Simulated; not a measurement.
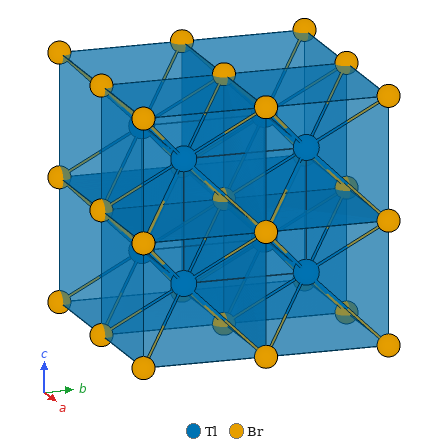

System: TlBr, space group Pm-3m (No. 221). The picture shows the conventional cell.

Starting cell:
```yaml
crystal:
  lattice:
    - [3.71493, 0.00000, 0.00000]
    - [0.00000, 3.71493, 0.00000]
    - [0.00000, 0.00000, 3.71493]
  atoms:
    - { symbol: Tl, position: [0.00000, 0.00000, 0.00000] }
    - { symbol: Br, position: [0.50000, 0.50000, 0.50000] }
```

How it was computed, with an electronic-structure code: optical phonons of an insulator on the approach to the zone centre along x, y and z with the field of polar modes, imaginary frequencies are negative; plane waves with PAW datasets. Level: PBE with D3(BJ), no spin polarisation.

wave cutoff 420 eV; k mesh 8×8×8; occupations fixed; pressure 8 GPa.

What does the calculation give for the polar optical modes, transverse and longitudinal, approaching the zone centre along x?

The transverse (TO, twofold) lines lie at 87.5 and the longitudinal (LO) ones at 139.0 cm⁻¹, the same along x, y and z by the cubic symmetry.

| at | frequency (cm⁻¹) | degeneracy | dipole strength ((D/Å)²/amu) |
| --- | --- | --- | --- |
| x | 87.5 | 2 | 4.42 |
| x | 139.0 | 1 | 2.21 |

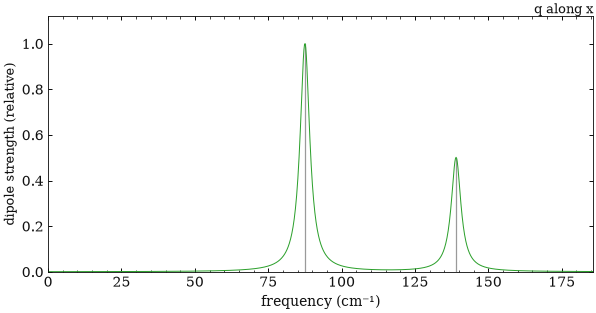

Lines are broadened by Lorentzians of 4 cm⁻¹ full width; the spectrum is scaled to its strongest line.

Caveats: response not fully shown to be converged on the k mesh.

Timing: the PBE+D3(BJ) phonon run behind this took 68 s of wall time on one thread of Arm Neoverse N1. Launch command: `dft run input.yaml --threads 1 --pin off --max-ram 1228MiB --backend cpu --events-out ev --progress --plain --runs-dir out`. The host was shared, so the time is rough. The program was a development build.
